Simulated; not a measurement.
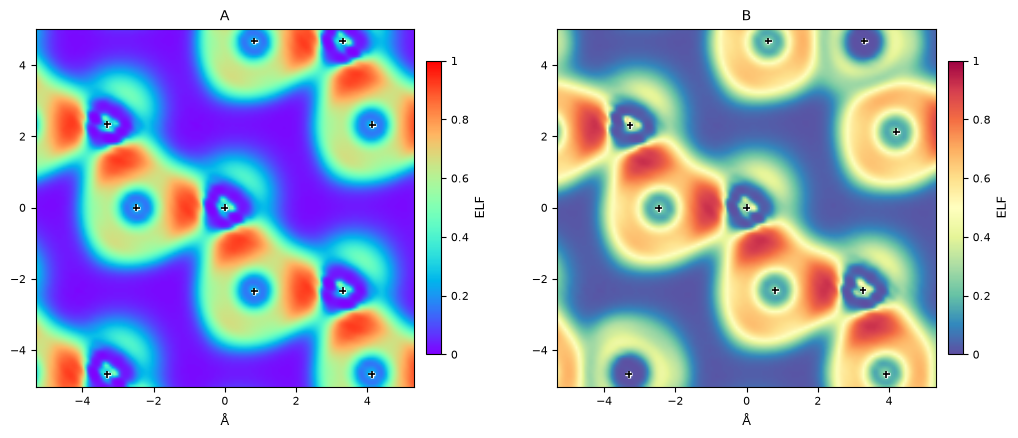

The ELF of 2 systems, each on a plane through atoms (crosses mark nuclei in the plane).

All numbers below come from an electronic-structure code, DFT PBE, scalar-relativistic, plane waves, PAW.

System 1: Al₁₅As₁₆ (cell with a defect), the (010) plane of the calculation cell. Spin-polarised.

```cif
data_structure
_symmetry_space_group_name_H-M 'P 1'
_symmetry_Int_Tables_number 1
_cell_length_a 9.9210
_cell_length_b 9.9210
_cell_length_c 9.9210
_cell_angle_alpha 109.471
_cell_angle_beta 109.471
_cell_angle_gamma 109.471
_cell_volume 751.71
loop_
_atom_site_label
_atom_site_type_symbol
_atom_site_fract_x
_atom_site_fract_y
_atom_site_fract_z
_atom_site_occupancy
Al1 Al 0.50000 0.50127 0.99784 1
Al2 Al 0.74784 0.50127 0.75000 1
Al3 Al 0.50000 0.25000 0.25000 1
Al4 Al 0.74873 0.24657 0.99873 1
Al5 Al 0.00000 0.25000 0.75000 1
Al6 Al 0.50000 0.99784 0.50127 1
Al7 Al 0.74873 0.99873 0.24657 1
Al8 Al 0.99657 0.99873 0.99873 1
Al9 Al 0.25127 0.99784 0.75000 1
Al10 Al 0.74784 0.75000 0.50127 1
Al11 Al 0.00000 0.75000 0.25000 1
Al12 Al 0.25127 0.75000 0.99784 1
Al13 Al 0.00343 0.50216 0.50216 1
Al14 Al 0.25216 0.50216 0.25343 1
Al15 Al 0.25216 0.25343 0.50216 1
As1 As 0.74430 0.99430 0.99430 1
As2 As 0.74924 0.75000 0.25000 1
As3 As 0.00000 0.75000 0.99924 1
As4 As 0.75077 0.50076 0.50076 1
As5 As 0.00000 0.49923 0.25000 1
As6 As 0.25076 0.50076 0.00077 1
As7 As 0.74924 0.25000 0.75000 1
As8 As 0.00000 0.25000 0.49923 1
As9 As 0.24923 0.25000 0.25000 1
As10 As 0.50000 0.25000 0.99924 1
As11 As 0.00000 0.99924 0.75000 1
As12 As 0.25076 0.00077 0.50076 1
As13 As 0.50000 0.99924 0.25000 1
As14 As 0.25570 0.75000 0.75000 1
As15 As 0.50000 0.75000 0.50570 1
As16 As 0.50000 0.50570 0.75000 1
```

System 2: Al₁₅TlAs₁₆ (cell charge −1, with a compensating background) (cell with a defect), the (010) plane of the calculation cell. Spin-polarised.

**Match each panel to its system.**

Panel A is system 1, Al₁₅As₁₆: the plane holds Al and As. Al–As (2.49 Å): the ELF peaks at about 0.90 between the atoms: a covalent bond. Panel B is system 2, Al₁₅TlAs₁₆: the plane holds Tl, Al and As. Al–As (2.47 Å): the ELF peaks at about 0.90 between the atoms (localised, covalent bonding).

Of two timed runs behind this (PBE relaxation; inputs of 31 to 32 atoms), the shorter needed 87 s of wall time and the longer 3.3 min, on 4 threads of Arm Neoverse V1. Launch command: `dft run input.yaml --threads 4 --pin off --max-ram 6144MiB --backend cpu --events-out ev --progress --plain --runs-dir out`. The hosts were shared, and the program was a development build.
